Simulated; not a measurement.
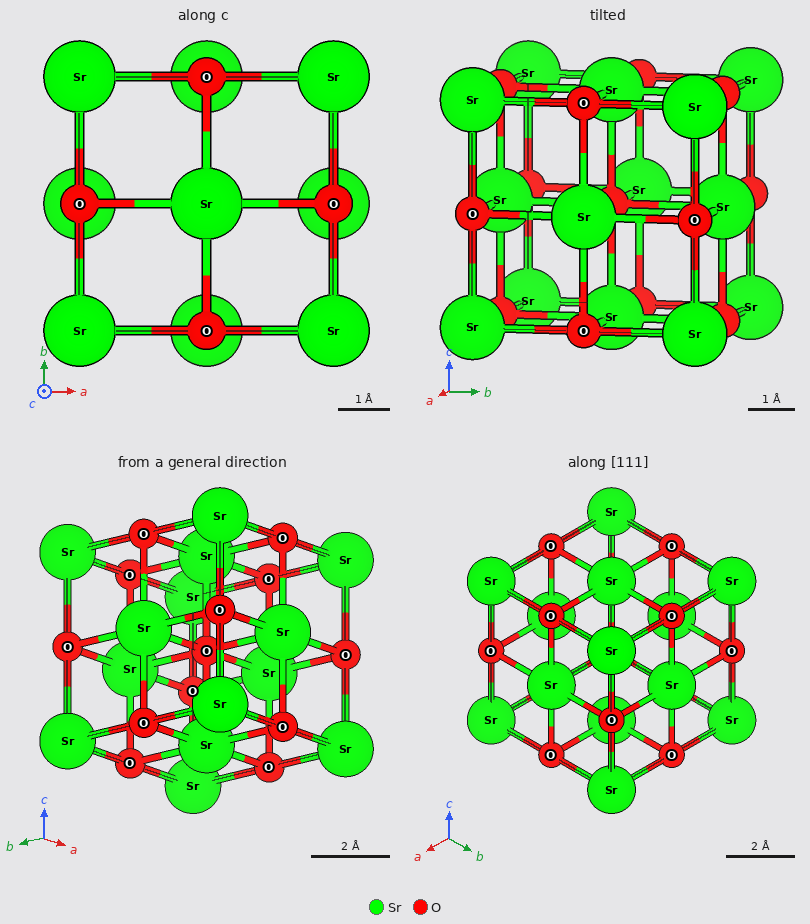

View along the c axis, slightly off an axis, from a general direction and along [111], drawn as a ball-and-stick model. The edges of the conventional unit cell are marked.

Size of the cell: a = 5.07 Å, b = 5.07 Å, c = 5.07 Å, α = 90.00°, β = 90.00°, γ = 90.00°.

Treated as bonds: O–Sr up to 3.19 Å (cut-off distances).

Question: Count the atoms and give the formula.

Answer: SrO. The cell holds 4 Sr, 4 O, counting shared atoms by their share.

Question: Give the crystal system and centring.

Answer: Face-centred cubic.

Question: What is the Hermann-Mauguin symbol of the space group?

Answer: Fm-3m (No. 225), with Sr on 4a and O on 4b.

Question: Structure type?

Answer: Rock salt (NaCl type).

Question: What is the coordination of O?

Answer: Six Sr in an octahedral arrangement at about 2.5 Å.

Question: Does the bonding give isolated units, chains, sheets or a framework?

Answer: The bonds build a three-dimensional framework.

Its origin is a structure as deposited in the Crystallography Open Database. The cell was then strained or its atoms displaced on purpose. It went into a calculation with the program.

Timing: the run behind this (2 atoms in its input) took 1.5 s on one thread of Intel Xeon Platinum 8488C (Sapphire Rapids), with a peak memory of 0.35 GiB. The command was `dft run input.yaml --threads 1 --pin off --max-ram 3072MiB --backend cpu --events-out ev --progress --plain --runs-dir out`. The host was shared with other jobs. The program was a development build.
